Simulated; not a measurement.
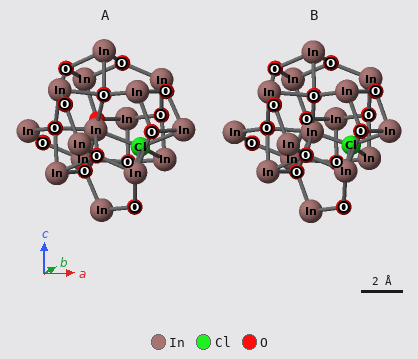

Two geometries of a defect cell of composition In₁₆ClO₂₃, drawn at one scale. One is the start of a relaxation, the other its converged end. The picture is a ball-and-stick view of the atoms within 4.2 Å of the atom that moves most (axes of the cell of the calculation (origin shifted)), seen slightly off an axis.

These are results of DFT, PBE, plane-wave PAW, default files, scalar-relativistic, not measurements. Settings: plane-wave cutoff 420 eV; k-point mesh 3 × 3 × 3; occupations fermi dirac; smearing width 0.01 eV; collinear spin; atoms relaxed in a fixed cell; force threshold 0.03 eV/Å; at most 40 steps.

Which geometry has the lower energy?

Structure A is the relaxed one. The largest moves, 0.38 Å, are those of In atoms. Largest moves by element: In 0.38 Å, O 0.30 Å, Cl 0.18 Å. The cell doesn't change. Near-neighbour distances that change, for instance: Cl–In 2.059 → 2.391 Å, Cl–In 2.263 → 2.569 Å, Cl–In 2.107 → 2.391 Å, Cl–In 2.357 → 2.569 Å. Among the angles between lasting bonds that change: In–O–In 131.3° → 115.1°, O–In–O 90.1° → 105.9°, In–O–In 95.7° → 109.4°. Over 4 geometry steps the energy falls by 3.546 eV per cell of the calculation. Largest force component: 7.1 eV/Å at the start, 0.0046 eV/Å at the end. The program noted that the starting moments weren't kept. The run took 13 min on 4 threads of Arm Neoverse V2 (shared host), peak memory 4.2 GiB.

Limits of the set-up: the periodic images lie only 8.0 Å apart, so the values are limited by the cell's size.
